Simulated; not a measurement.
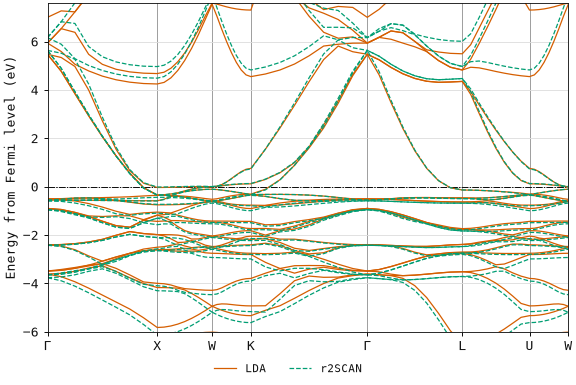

Band structures of Ni3Al, space group Fm-3m, 4 atoms in the primitive cell (cubic a = 5.604 Å), by two methods on the same cell. Each is counted from its own Fermi level.

How do the methods compare?

Answer. Both give a metal. Levels within 1 eV of the Fermi level in either run differ by 0.03 eV on average and by 0.13 eV at most (between X and W). Filled levels 1 to 5 eV under it lie 0.09 eV higher on average in LDA than in r2SCAN.

Settings. LDA: all-electron LAPW, collinear spin, ferromagnetic start that ends with little or no moment, no spin-orbit coupling, 8×8×8 k mesh, Fermi-Dirac smearing of 0.05 eV. r2SCAN: all-electron LAPW, collinear spin, ferromagnetic start that ends with little or no moment, no spin-orbit coupling, 8×8×8 k mesh, Fermi-Dirac smearing of 0.05 eV.

Bands are joined in order of energy. The cell is at 0 GPa in r2SCAN and −7 GPa in LDA. The k mesh is thin for a metal, so its Fermi level is uncertain. The cell comes from a database of computed structures, and whether it is the stable form of this composition wasn't checked.

Wall-clock times with 4 atoms in the input: LDA band structure, 20 s; r2SCAN band structure, 36 s. They ran on 4 threads of Arm Neoverse V2. The times give a sense of scale, and aren't a controlled comparison. The hosts were shared with other jobs. The program was a development build.
